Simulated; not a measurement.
The input:

```
crystal:
  lattice:
    - [3.2583147222, 0.0, 0.0]
    - [0.0, 4.7093899546, 0.0]
    - [0.0, 0.0, 25.693492481]
  atoms:
    - { symbol: Si, position: [0.5, 0.1568172756, 0.2919027067] }
    - { symbol: Ni, position: [0.5, 0.6576940233, 0.2919027067] }
    - { symbol: Si, position: [0.0, 0.8431827244, 0.3513590762] }
    - { symbol: Ni, position: [0.0, 0.3423059767, 0.3513590762] }
    - { symbol: Si, position: [0.5, 0.1568172756, 0.4108154457] }
    - { symbol: Ni, position: [0.5, 0.6576940233, 0.4108154457] }
    - { symbol: Si, position: [0.0, 0.8431827244, 0.4702718152] }
    - { symbol: Ni, position: [0.0, 0.3423059767, 0.4702718152] }
    - { symbol: Si, position: [0.5, 0.1568172756, 0.5297281848] }
    - { symbol: Ni, position: [0.5, 0.6576940233, 0.5297281848] }
    - { symbol: Si, position: [0.0, 0.8431827244, 0.5891845543] }
    - { symbol: Ni, position: [0.0, 0.3423059767, 0.5891845543] }
    - { symbol: Si, position: [0.5, 0.1568172756, 0.6486409238] }
    - { symbol: Ni, position: [0.5, 0.6576940233, 0.6486409238] }
    - { symbol: Si, position: [0.0, 0.8431827244, 0.7080972933] }
    - { symbol: Ni, position: [0.0, 0.3423059767, 0.7080972933] }
basis:
  ecutwfc: 420
kpoints:
  mp_grid: { grid: [11, 8, 1] }
hamiltonian:
  xc: pbe
scf:
  occupations: { method: gaussian, width: 0.1 }
output:
  forces: true
  eigenvalues: true
  write_density: true
  write_potential: true
  elf: true
  volumetric_format: npy
relax:
  adjacent_minimum: "off"
  f_tol: 0.02
  max_steps: 60
efield:
  axis: 3
  dipole_correction: true
  ramp_width: 0.04
```

Run as:
```bash
dft run input.yaml --threads 2 --pin off --max-ram 5120MiB --backend cpu --events-out ev --progress --plain --runs-dir out
```

What does the potential across the slab give for the work function?

The work function is 4.75 eV, the same on both faces. The two vacuum levels agree, so the slab has no net dipole along its normal. The outermost atoms are 10.6 Å apart, which leaves 15.1 Å of vacuum in a cell 25.7 Å high.

The run has no spin polarisation, so a magnetic state may lie lower.

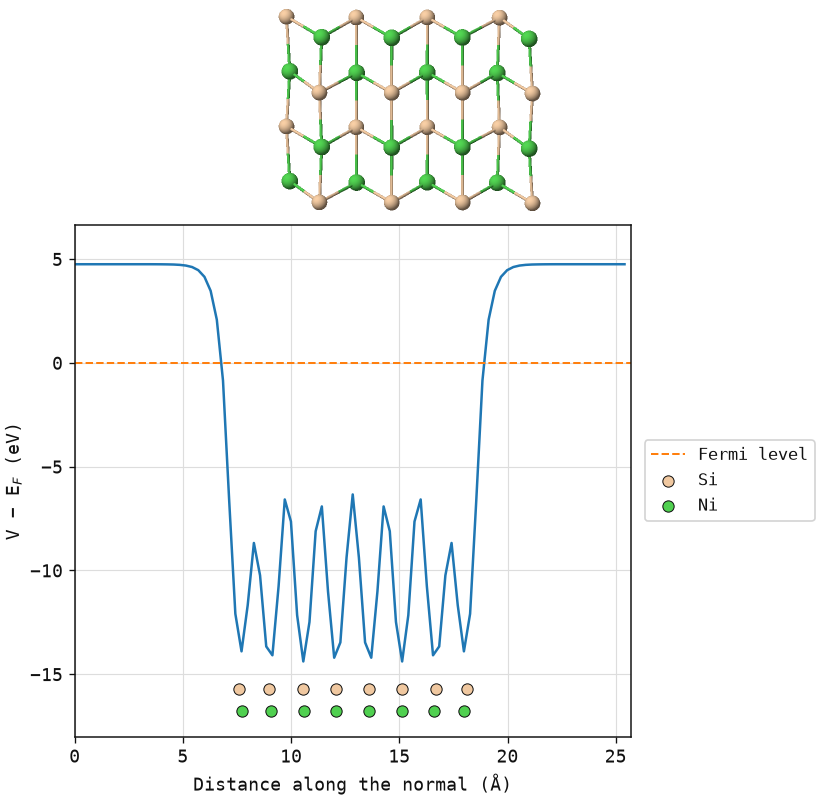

Plane-averaged electrostatic potential energy of an electron across the slab; circles at the bottom mark the heights of the atoms (positions after relaxation). The structure is drawn too.

Run time: the PBE relaxation behind this (16 atoms in its input) needed 9.9 min of wall time on 2 threads of Arm Neoverse V2, with a peak memory of 1.4 GiB. The host was shared, so the time is rough. The program was a development build.
